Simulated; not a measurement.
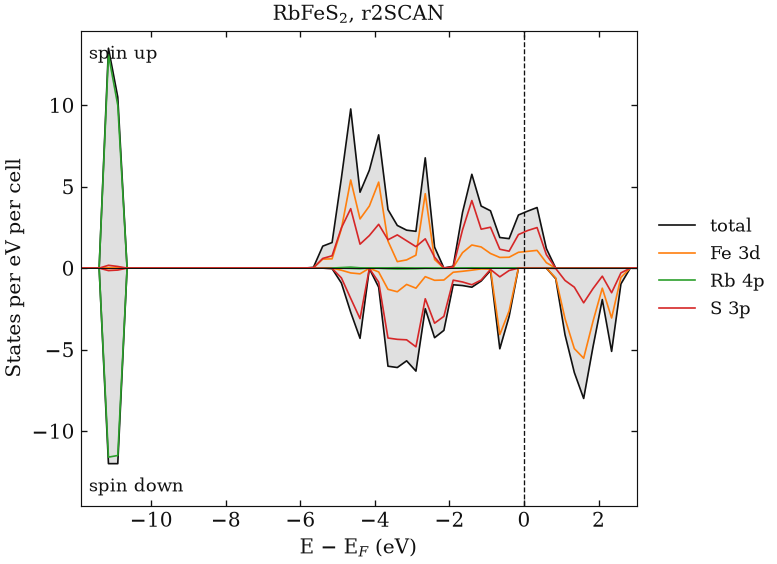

Density of states. Energies are counted from the Fermi level. The partial curves are projected on Löwdin-orthogonalised atomic shells. Spin-down states are drawn negative.

Structure: RbFeS2, space group C2/c (No. 15), 8 atoms in the cell.

Computed with an electronic-structure code: DFT with r2SCAN, PAW plane waves, spin-polarised, 3×3×4 k mesh, Fermi-Dirac smearing of 0.1 eV.

### What is the density of states at the Fermi level?

It is a half-metal: only one spin has states at the Fermi level. The density of states at the Fermi level is about 3.4 per eV and cell (mean within 0.25 eV), or 0.42 per atom.

### What carries the states at the Fermi level?

By projected weight, the states within 0.3 eV of the Fermi level are S 3p (65 %) and Fe 3d (30 %).

### How spin-polarised are the states at the Fermi level?

At the Fermi level spin up gives about 3.4 and spin down about 0 states per eV, a polarisation (up − down)/(up + down) of about 1.0.

### Where is the centre of the Fe 3d band?

Over the range shown, the centre of the Fe 3d weight lies 1.5 eV below the Fermi level, and about 65 % of the shell is filled. The centres of the two spins are 3.4 eV apart (the exchange splitting).

This magnetic state lies 138 meV an atom above the lowest one found.

Time and hardware: the run behind this (8 atoms in its input) took 2.2 min of wall time on one thread (processor not recorded). The program was a development build.
